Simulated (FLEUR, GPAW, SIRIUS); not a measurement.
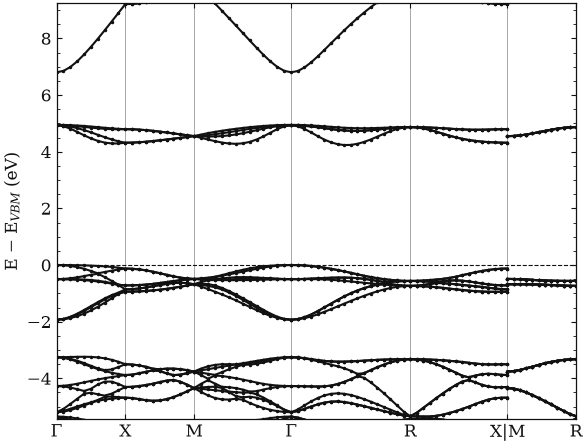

Band structure. Energies are counted from the top of the valence band.

> Which system does the plot belong to?
A. CdI2-type MnI₂, space group P-3m1, 3 atoms in the cell (a = 4.160 Å, c = 6.820 Å (hexagonal axes)); LDA
B. MgO₂, space group Pa-3 (No. 205), 12 atoms in the cell (cubic a = 4.829 Å); TPSS
C. Mo₂N, space group I4_1/amd (No. 141), 6 atoms in the primitive cell (a = 4.200 Å, c = 8.000 Å (tetragonal axes)); PBE

B. An insulator. The gap along this path is 4.24 eV and indirect, from the valence-band top at Γ to the conduction-band bottom between Γ and R; the smallest direct gap is 4.36 eV, between Γ and X. At X the lowest conduction band lies only 0.08 eV higher. Two bands meet at the valence-band top at Γ: it is doubly degenerate (spin aside). The top valence band spans 0.6 eV and the lowest conduction band 0.7 eV. A simple cubic lattice: the path Γ–X–M–Γ–R–X|M–R runs through the special points of its Brillouin zone.

GPAW; TPSS, GPAW PAW data sets (gpaw-data 1.2.1), no spin polarisation, no spin-orbit coupling, 4×4×4 k mesh, 800 eV cutoff.

The k mesh is coarse. The PAW data sets were made with another functional. LDA, GGA and most meta-GGA functionals understate gaps. The cell is at 5 GPa in this functional. The cell is a database's computed one.

Wall times: TPSS band structure in GPAW (12 atoms), 7.6 min on one thread of AMD EPYC 9R45 (Zen 5). Each time covers all that its run computed. The hosts were shared with other jobs.
